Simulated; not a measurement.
SiO2

The calculation's input:

```
crystal:
  lattice:
    - [3.9755720963, 2.29529762, 2.6165425814]
    - [-3.9755720963, 2.29529762, 2.6165425814]
    - [0.0, -4.59059524, 2.6165425814]
  atoms:
    - { symbol: Si, position: [0.28432908, 0.5, 0.71567092] }
    - { symbol: Si, position: [0.5, 0.71567092, 0.28432908] }
    - { symbol: Si, position: [0.71567092, 0.28432908, 0.5] }
    - { symbol: O, position: [0.333518335, 0.666481665, 0.0] }
    - { symbol: O, position: [0.666481665, 0.0, 0.333518335] }
    - { symbol: O, position: [0.0, 0.333518335, 0.666481665] }
    - { symbol: O, position: [0.69051177, 0.5, 0.30948823] }
    - { symbol: O, position: [0.5, 0.30948823, 0.69051177] }
    - { symbol: O, position: [0.30948823, 0.69051177, 0.5] }
hamiltonian:
  xc: r2scan
  pseudopotentials: { kind: paw }
kpoints:
  mp_grid: { grid: [5, 5, 5] }
  band_path:
    path:
      - [0.0, 0.0, 0.0]
      - [0.4416253284, -0.5583746716, 0.4416253284]
      - [0.5, -0.5, 0.5]
      - [0.3832506568, 0.3832506568, 0.3832506568]
      - [0.0, 0.0, 0.0]
      - [0.5, -0.5, 0.0]
      - [0.5583746716, -0.4416253284, -0.4416253284]
      - [0.6167493432, -0.3832506568, -0.3832506568]
      - [0.5, 0.0, 0.0]
      - [0.5, -0.5, 0.5]
    npoints: 10
scf:
  occupations: { method: fermi_dirac, width: 0.05 }
  n_extra_bands: 22
output:
  forces: true
  stress: true
  eigenvalues: true
  fatbands: false
  write_density: true
  write_potential: true
  elf: true
  volumetric_format: npy
```

Launched as:

```sh
dft run input.yaml --threads 4 --pin off --max-ram 11264MiB --backend cpu --events-out ev --progress --plain --runs-dir out
```

Below, planes, directions and counts refer to the conventional cell (a = 7.95 Å, b = 7.95 Å, c = 7.85 Å, α = 90.00°, β = 90.00°, γ = 120.00°).

Space group R32; a cell that goes back to a database of computed crystals (as listed there, or changed since), not necessarily the ambient phase.

The calculation used Kohn-Sham DFT of a periodic cell, r2SCAN, built-in PAW.

What will maps of the valence pseudo-density and electron localisation function show?

Si–O (1.61 Å): ρ is about 1.3 e/Å³ halfway; the ELF peaks at about 0.85 between the atoms; a polar covalent bond.

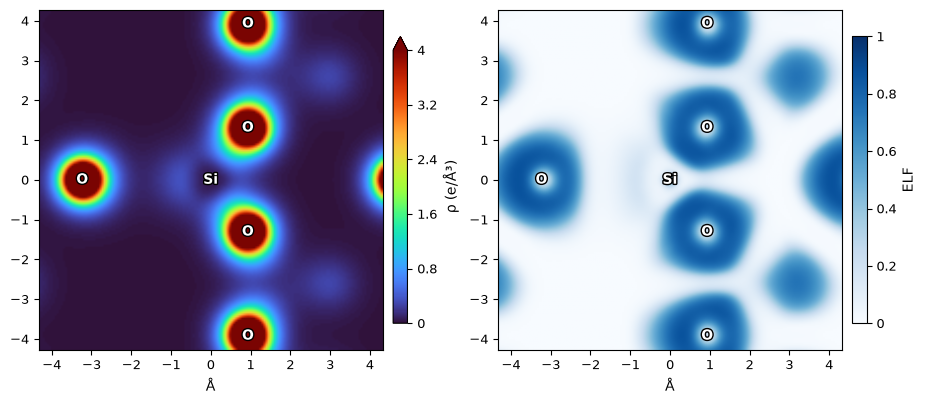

Computed valence pseudo-density and electron localisation function on the (100) plane of the conventional cell, in this order. Atoms just off the plane (Si, 0.8 Å away) can leave unmarked features too.

The density is the valence pseudo-density of a PAW calculation; it isn't the true density close to the nuclei.

Run time: the r2SCAN band structure behind this (9 atoms in its input) needed 13 s of wall time on 4 threads of Intel Xeon Platinum 8375C (Ice Lake), with a peak memory of 0.98 GiB. The host was shared with other jobs. The program was a development build.
